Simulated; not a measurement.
## Fe: single-point calculation

System: Fe (Fmmm, 1 atom in the cell).
Method: DFT, r2SCAN, PAW with the program's default frozen-core files, scalar-relativistic, spin-polarised.

The structure derives from a Materials Project entry. It belongs to a series of runs on one base structure; here: free moments from the typed start, PAW files. Figures and captions count atoms from 1; the log counts them from 0 in places.

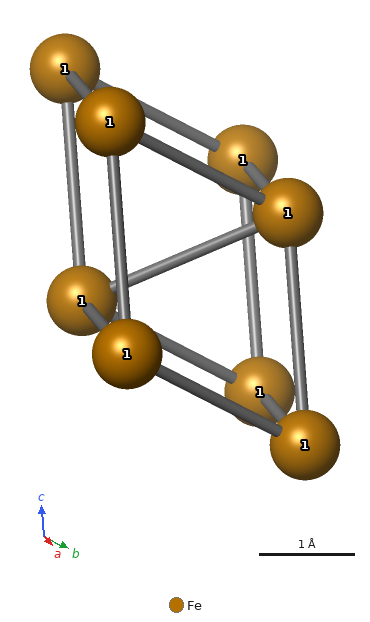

Fig. 1: The structure as given in the input (ball-and-stick view of the reduced cell, seen slightly off an axis; atoms are numbered from 1 in the order of the input).

### The input
```yaml
crystal:
  lattice:
    - [0.0, 1.9417396906, 1.9651051623]
    - [1.4984397099, 0.0, 1.9651051623]
    - [1.4984397099, 1.9417396906, 0.0]
  atoms:
    - { symbol: Fe, position: [0.0, 0.0, 0.0], spin: 3.0 }
magnetization:
  spin_polarized: true
kpoints:
  mp_grid: { grid: [14, 14, 14] }
scf:
  occupations: { method: fermi_dirac, width: 0.1 }
  lower_state_search: "off"
hamiltonian:
  xc: r2scan
  pseudopotentials: { kind: paw }
output:
  forces: true
  stress: true
  eigenvalues: true
  populations: true
  dos: { projected: true, de: 0.1, e_range: [-8, 5] }
  write_density: true
  write_potential: true
  elf: true
  volumetric_format: npy
```

Hardware: 1 thread of Arm Neoverse V1, 24 GiB of memory available, shared host.

Command:
```bash
dft run input.yaml --threads 1 --pin off --max-ram 3072MiB --backend cpu --events-out ev --progress --plain --runs-dir out
```

### What the program printed
```
Engine: dft, aarch64-unknown-linux-gnu
Pseudopotentials: kind: paw
Pseudopotential: Fe, paw, valence charge 16, recommended cutoff 500 eV (meta_gga), Fe.paw
Functional definition: r2SCAN
  parameter k0 = 0.174
  parameter k1 = 0.065
  parameter a1 = 4.9479
  exchange = r2scan_x(k0 = k0, k1 = k1, a1 = a1)
  correlation = r2scan_c
Crystal: 1 atoms, lattice volume = 11.435 Å³
Basis set: ecut = 500 eV, 289 PW (Γ), exchange–correlation on 96×80×72 points (64 copies of the dense FFT grid, shifted against one another)
Bands: 14, of which v1, the nominal top of the filled ones, is band 8 counted from 1 (7 counted from 0)
Symmetry: 8 space group operations
Space group: Fmmm (ITA 69), of the structure as read, at distance tolerance 2.3e-5 Å
Magnetic group: BNS 69.521 (UNI 619), of the structure as read, at distance tolerance 2.3e-5 Å
k-points: 428 of 2744
Non-local potential: Fe, projectors of the file, l = 0: 3, l = 1: 2, l = 2: 3, l = 3: 1
PAW form: soft (Blöchl's): semilocal exchange-correlation on the pseudo side does not see the compensation charge
PAW frozen core: Fe, regenerated for the run's functional (the file was generated under x = pbe(κ = 0.804, μ = 0.2195149727645171), c = pbe(β = 0.06672455060314922))
PAW one-centre angular grid: Fe, 590 points (default); XC on 160 Gauss nodes
Initial density: superposition of atomic densities (chi_scale 0.1, normalization cell)
Starting moments: Σ|m| = 3 μB on 1 of 1 site
Initial wavefunctions: pseudopotential atomic-orbital guess
Functional: x = r2scan, c = r2scan; τ floored in thin density (d = 2e-4 eV/Å³)
iter 1 solved again at ethr=1.55e-3 eV; its pass at ethr=3.10e-3 eV (dr2=2.47e-1 eV) is discarded
SCF iter   1: F=-4485.681316 eV  HF=-4485.655652 eV  |F-HF|=2.57e-2  |Δ(HF+E_count)|=         —  Δρ=5.23e-2 (↑1.77e-2 ↓5.23e-2)  dr2=2.48e-1  dr2_τ=6.60e-3  dr2_m=6.77e-2  M=2.682 μB ∫|m|=2.762 μB  β_m=1.20  ethr=1.55e-3  ⟨swp⟩=1.0  Hψ=84272  notcnv=0
Mixer restart at iter 1: flushing history
preconditioner: auto → none  [metal: Δε(μ)=0.007 eV  Ē_g=15.846 eV  σ=0.100 eV  W_gap=0.02  n_scr=0 (ndim 8)  ℏωp=31.1 eV  f_vac=0.000  D(μ)=0.87/eV (n_scr^D=12)]
spin-set hold released at iteration 1 (the charge has settled, or the pull on large starting moments outlasts its swing): the magnetisation degrees of freedom join the quasi-Newton model from the next iteration; the mixer history was flushed
SCF iter   2: F=-4485.867713 eV  HF=-4485.834863 eV  |F-HF|=3.29e-2  |Δ(HF+E_count)|=   1.79e-1  Δρ=1.19e-2 (↑1.19e-2 ↓1.16e-2)  dr2=4.91e-3  dr2_τ=8.27e-4  dr2_m=8.65e-3  M=2.587 μB ∫|m|=2.829 μB  β_m=1.20  ethr=1.55e-3  ⟨swp⟩=2.5  Hψ=25507  notcnv=0  κ⁻¹=1.0e0(r=1)
SCF iter   3: F=-4485.878423 eV  HF=-4485.841671 eV  |F-HF|=3.68e-2  |Δ(HF+E_count)|=   6.81e-3  Δρ=6.95e-3 (↑5.08e-3 ↓6.95e-3)  dr2=4.50e-3  dr2_τ=1.76e-4  dr2_m=1.08e-4  M=2.578 μB ∫|m|=2.854 μB  β_m=1.20  ethr=3.07e-5  ⟨swp⟩=2.2  Hψ=29938  notcnv=0  defer=155  κ⁻¹=3.5e-2(r=2)
SCF iter   4: F=-4485.882037 eV  HF=-4485.860999 eV  |F-HF|=2.10e-2  |Δ(HF+E_count)|=   1.93e-2  Δρ=4.49e-3 (↑3.99e-3 ↓4.49e-3)  dr2=1.89e-3  dr2_τ=7.05e-5  dr2_m=3.01e-5  M=2.580 μB ∫|m|=2.866 μB  β_m=1.20  ethr=2.81e-5  ⟨swp⟩=2.6  Hψ=24465  notcnv=0  defer=170  κ⁻¹=9.1e-4(r=3)
SCF iter   5: F=-4485.885411 eV  HF=-4485.884573 eV  |F-HF|=8.38e-4  |Δ(HF+E_count)|=   2.36e-2  Δρ=1.22e-3 (↑1.22e-3 ↓1.22e-3)  dr2=2.98e-4  dr2_τ=3.54e-6  dr2_m=5.52e-7  M=2.588 μB ∫|m|=2.885 μB  β_m=1.20  ethr=1.18e-5  ⟨swp⟩=2.1  Hψ=26761  notcnv=0  defer=174  κ⁻¹=1.8e-4(r=4)
SCF iter   6: F=-4485.885504 eV  HF=-4485.885480 eV  |F-HF|=2.46e-5  |Δ(HF+E_count)|=   9.07e-4  Δρ=9.57e-4 (↑9.57e-4 ↓5.48e-4)  dr2=1.30e-4  dr2_τ=3.83e-7  dr2_m=8.08e-6  M=2.589 μB ∫|m|=2.887 μB  β_m=1.20  ethr=1.86e-6  ⟨swp⟩=2.8  Hψ=20127  notcnv=0  defer=174  κ⁻¹=5.0e-5(r=5)
SCF iter   7: F=-4485.885538 eV  HF=-4485.885561 eV  |F-HF|=2.29e-5  |Δ(HF+E_count)|=   8.13e-5  Δρ=2.83e-4 (↑2.83e-4 ↓2.26e-4)  dr2=1.67e-5  dr2_τ=1.23e-7  dr2_m=1.86e-7  M=2.590 μB ∫|m|=2.889 μB  β_m=1.20  ethr=8.09e-7  ⟨swp⟩=2.5  Hψ=20161  notcnv=0  defer=174  κ⁻¹=1.1e-5(r=6)
SCF iter   8: F=-4485.885542 eV  HF=-4485.885540 eV  |F-HF|=1.42e-6  |Δ(HF+E_count)|=   2.09e-5  Δρ=5.69e-5 (↑4.56e-5 ↓5.69e-5)  dr2=4.28e-7  dr2_τ=1.77e-8  dr2_m=1.22e-8  M=2.590 μB ∫|m|=2.890 μB  β_m=1.20  ethr=1.04e-7  ⟨swp⟩=2.0  Hψ=16858  notcnv=0  defer=174  κ⁻¹=7.3e-7(r=7)
SCF iter   9: F=-4485.885542 eV  HF=-4485.885541 eV  |F-HF|=6.22e-7  |Δ(HF+E_count)|=   1.17e-6  Δρ=4.03e-5 (↑4.03e-5 ↓3.72e-5)  dr2=3.09e-7  dr2_τ=5.96e-9  dr2_m=4.35e-9  M=2.590 μB ∫|m|=2.890 μB  β_m=1.20  ethr=6.25e-10  ⟨swp⟩=10.0  Hψ=80542  notcnv=0  κ⁻¹=1.0e-7(r=8)
SCF iter  10: F=-4485.885542 eV  HF=-4485.885542 eV  |F-HF|=1.28e-8  |Δ(HF+E_count)|=   7.69e-7  Δρ=1.66e-5 (↑1.48e-5 ↓1.66e-5)  dr2=4.60e-8  dr2_τ=2.68e-10  dr2_m=4.91e-10  M=2.590 μB ∫|m|=2.890 μB  β_m=1.20  ethr=6.25e-10  ⟨swp⟩=6.5  Hψ=70114  notcnv=0  κ⁻¹=1.9e-7(r=8)
SCF iter  11: F=-4485.885542 eV  HF=-4485.885542 eV  |F-HF|=1.33e-9  |Δ(HF+E_count)|=   2.74e-8  Δρ=8.45e-6 (↑8.45e-6 ↓7.64e-6)  dr2=7.09e-9  dr2_τ=1.68e-10  dr2_m=3.39e-10  M=2.590 μB ∫|m|=2.890 μB  ethr=2.87e-10  ⟨swp⟩=7.1  Hψ=57731  notcnv=0
SCF 1 converged in 11 iterations: F = -4485.885542 eV  dr2 = 7.09e-9
  greatest PAW one-centre occupation: 1.004 electrons in one spin orbital (limit 2), on the Fe atom at site 0 (counted from 0), in its partial waves of l = 1
```

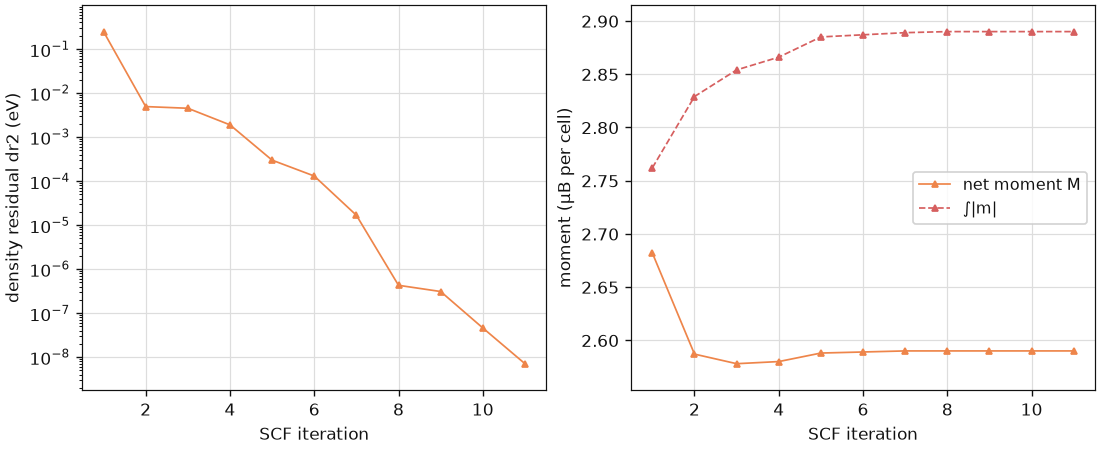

Fig. 2: Convergence of the self-consistent field: density residual dr2 and magnetic moment against the SCF iteration. The residual falls at every step. The net moment goes from 2.7 to 2.6 μB per cell.

```
this state was not tested for a lower state beside it, because the mixer in use, unlike msr1, does not test its closes by its own steps (another_mixer; see scf.mixing.algorithm and scf.lower_state_search)
SCF converged after 11 iterations
Magnetization: 2.5901 μB (9.2950 up, 6.7050 down)
Absolute magnetization: 2.8906 μB (∫|ρ↑−ρ↓|, with the PAW one-centre terms)
Spin contamination: 0.1100 ħ² per cell (⟨S²⟩ above its minimum at these occupations)
Per-site moments (μB) at R_I (Å): [(2.731776557198021, 1.011733477502028)]
Free energy (F): -4485.885542 eV
Harris-Foulkes:  -4485.885542 eV  (|F-HF|=1.33e-9)
Internal energy: -4485.861851 eV  (E = F + TS)
E sigma→0 (E₀):  -4485.873697 eV
Entropy (-TS):   -0.023691 eV (-23.691 meV/atom)
Fermi energy:    18.356419 eV
--- Per-component energies (eV) ---
  E_band       = -235.062780
  E_kinetic    = 349.694239
  E_local      = -2075.968437  (includes V_loc(G=0)·N_el)
  E_nonlocal   = 222.962120
  E_hartree    = 873.046222
  E_xc         = -113.198565
  E_vxc        = -168.063458  (∫ρ·V_xc dr)
  E_paw        = -1379.223230  (= ΣΔE_a)
  E_vpaw       = -321.886911  (= ΣTr[D̂ρ^β])
  E_aug_tail   = 0.000252  (compensation charges beyond the density's cutoff)
  E_vtau       = 12.103828  (kinetic-family band-sum trace: ∫τ·v_τ [+ j·A + Jᵃ·Aᵃ] dr)
  E_ewald      = -2362.884979
  E_core_change = -0.289475  (= ΣΔE_core)
  E_smearing   = -0.023691  (= −TS)
  E_closure    = 0.000000  (closes the sum)
  Σ components = -4485.885542   (vs F -4485.885542, Δ=0.00e0)
--- Forces (eV/Å), atoms counted from 1 ---
  atom   1  Fe     0.00000000     0.00000000    -0.00000000
  max |Σ_I F_I| component: 1.08e-31 eV/Å
--- Stress (GPa, compression-positive) ---
        1.035390      -0.000000       0.000000
       -0.000000       7.455158      -0.000000
        0.000000      -0.000000       6.430700
  P = ⅓ Tr σ = 4.9737 GPa (49.737 kbar)
--- Band table (eV; the first three rows and the last of 856) ---
  k-point 0 ↑: bands = ["-73.7339", "-38.2122", "-38.1787", "-38.1630", "9.6089", "15.2054", "15.2720", "15.5703", "16.3318", "16.7145", "42.4595", "43.9550", "44.2209", "48.5944"]
  k-point 1 ↑: bands = ["-73.7303", "-38.2216", "-38.1899", "-38.1689", "9.8214", "15.2187", "15.2823", "15.6060", "16.3010", "16.6903", "41.6881", "43.2864", "43.9647", "47.8308"]
  k-point 2 ↑: bands = ["-73.7200", "-38.2642", "-38.2175", "-38.1727", "10.4344", "15.1859", "15.2322", "15.8443", "16.2404", "16.6463", "39.0116", "42.2968", "43.6154", "46.9343"]
  k-point 427 ↓: bands = ["-69.4331", "-34.4559", "-34.1261", "-33.9943", "14.7085", "16.5825", "18.6996", "21.3422", "21.4239", "21.8355", "28.2759", "36.1793", "38.5640", "42.0921"]
--- Löwdin populations: 1 site ---
  site symbol       q [e]    m [muB]
     0     Fe     15.7448     2.7317
  spilling = 0.015949 (of n_electrons = 16.000000)
```

### File populations.tsv
```
# site	symbol	l	j	q_up	q_dn
# orbitals = lowdin
# n_electrons = 16.000000
# spilling = 0.015949
0	Fe	0_3S	-	0.992634	0.993075
0	Fe	0_4S	-	0.423478	0.511809
0	Fe	1_3P	-	2.998299	2.997935
0	Fe	2_3D	-	4.823841	2.003739
```

### File rho_z.tsv
```
# z_ang	rho[e/angstrom^3]	rho_spin[e/angstrom^3]
# format = dft-planar-average/11
# lattice	0.000000000	1.941739691	1.965105162
# lattice	1.498439710	0.000000000	1.965105162
# lattice	1.498439710	1.941739691	0.000000000
# sites	1
# site	26	0.000000000	0.000000000	0.000000000
0.000000	3.422886e0	6.399069e-1
0.136260	3.178761e0	5.922740e-1
0.272521	2.565062e0	4.713345e-1
0.408781	1.835773e0	3.254198e-1
0.545042	1.204343e0	1.965369e-1
0.681302	7.600491e-1	1.021774e-1
0.817562	4.962224e-1	4.123250e-2
0.953823	3.684102e-1	6.839029e-3
1.090083	3.192438e-1	-9.820160e-3
1.226344	3.066420e-1	-1.494612e-2
1.362604	3.192438e-1	-9.820160e-3
1.498864	3.684102e-1	6.839029e-3
1.635125	4.962224e-1	4.123250e-2
1.771385	7.600491e-1	1.021774e-1
1.907646	1.204343e0	1.965369e-1
2.043906	1.835773e0	3.254198e-1
2.180166	2.565062e0	4.713345e-1
2.316427	3.178761e0	5.922740e-1
```

### File v_z.tsv
```
# z_ang	v_es[eV]	v_tot_up[eV]	v_tot_dn[eV]
# format = dft-planar-average/11
# xc	r2scan
# density_cutoff_ev	2000
# datasets	Fe=:simpson_from_first_knot:soft:shift=0
# lattice	0.000000000	1.941739691	1.965105162
# lattice	1.498439710	0.000000000	1.965105162
# lattice	1.498439710	1.941739691	0.000000000
# sites	1
# site	26	0.000000000	0.000000000	0.000000000
0.000000	6.882038e-2	-1.662587e1	-1.641700e1
0.136260	5.128741e-1	-1.601772e1	-1.577624e1
0.272521	1.823948e0	-1.420172e1	-1.396289e1
0.408781	3.930912e0	-1.131202e1	-1.105351e1
0.545042	6.678293e0	-7.548759e0	-7.412508e0
0.681302	9.786359e0	-3.355095e0	-3.533828e0
0.817562	1.284009e1	6.871477e-1	1.260897e-1
0.953823	1.536390e1	4.056569e0	2.824737e0
1.090083	1.695103e1	5.960819e0	4.472280e0
1.226344	1.746352e1	6.421722e0	5.102716e0
1.362604	1.695103e1	5.960819e0	4.472280e0
1.498864	1.536390e1	4.056569e0	2.824737e0
1.635125	1.284009e1	6.871477e-1	1.260897e-1
1.771385	9.786359e0	-3.355095e0	-3.533828e0
1.907646	6.678293e0	-7.548759e0	-7.412508e0
2.043906	3.930912e0	-1.131202e1	-1.105351e1
2.180166	1.823948e0	-1.420172e1	-1.396289e1
2.316427	5.128741e-1	-1.601772e1	-1.577624e1
```

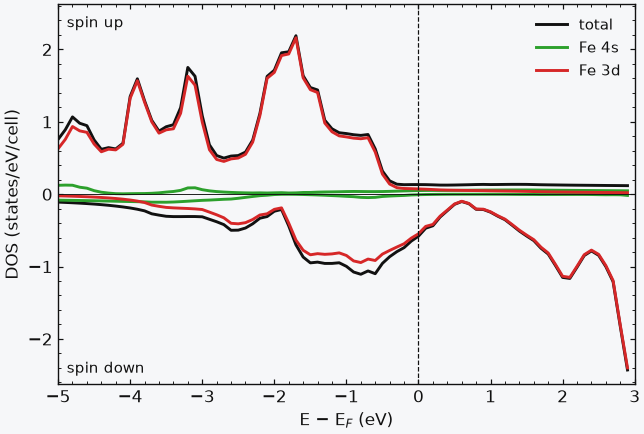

Fig. 3: Density of states (projected on Löwdin-orthogonalised atomic shells), with energies from the Fermi level. There are states at the Fermi level: a metal at this level of theory.

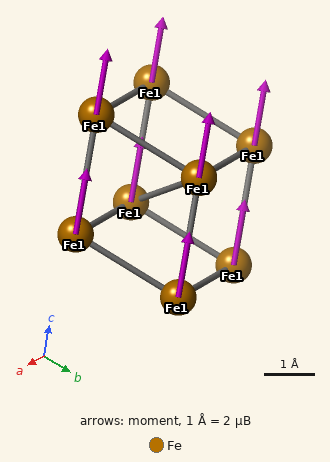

Fig. 4: Magnetic moments of the sites as pink arrows (ball-and-stick view of the reduced cell, seen slightly off an axis; atoms are numbered from 1 in the order of the input); small moments hardly show. The run is collinear, so the axis drawn is arbitrary. Site moments: Fe1 (2.73 μB). They are counted near the atoms and needn't add up to the moment of the cell.

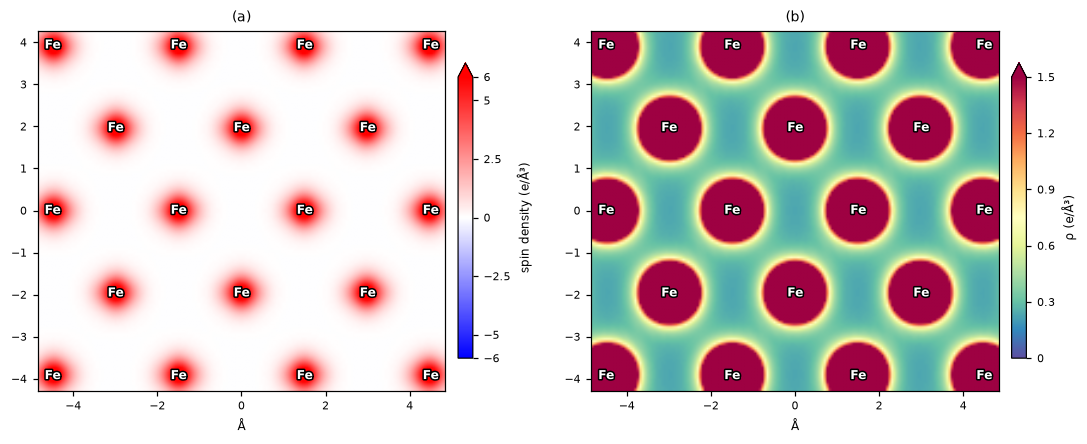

Fig. 5: (a) spin density (up minus down); (b) valence electron density on the (010) plane of the conventional cell. Atoms in the plane: Fe. Fe–Fe (2.47 Å): ρ at the midpoint is about 0.35 e/Å³. Away from the nuclei the density in this plane falls to 0.23 e/Å³ at its lowest. The cell of the calculation (1 atoms) carries 2.6 μB net. The plotted fields are those of the smooth pseudo-waves, so they aren't physical inside the PAW spheres.

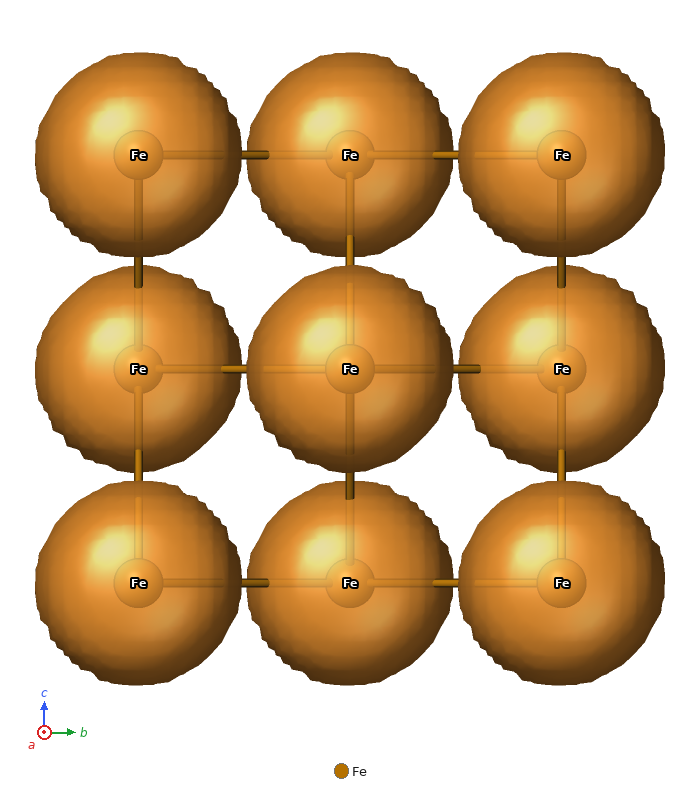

Fig. 6: Isosurface of the valence charge density (pseudo) at 0.5 e/Å³ (orange), seen along the a axis. Sticks mark near contacts. The outline is the cell set on symmetry axes. At this value the density breaks into separate islands; it holds about 85 % of the electrons treated as valence (semicore included). It is pinched off along the Fe–Fe (2.45 Å) contacts. On the grid the lowest density along these lines, outside the cores, is 0.36 e/Å³ (Fe–Fe, 2.45 Å).

### Key numbers

| quantity | value |
| --- | --- |
| outcome | converged |
| space group (tolerance 0.01 Å) | Fmmm (69) |
| electrons treated | 16 |
| free energy | −4485.8855 eV |
| Fermi energy | 18.356 eV |
| net moment of the cell | 2.59 μB |
| integrated absolute moment | 2.89 μB |
| pressure | 4.97 GPa |
| electronic character | metal |
| largest force (length of the vector) | under 0.001 eV/Å |
| wall time | 42 s |
| peak memory | 0.44 GiB |

The program warns: no lower state was ruled out.
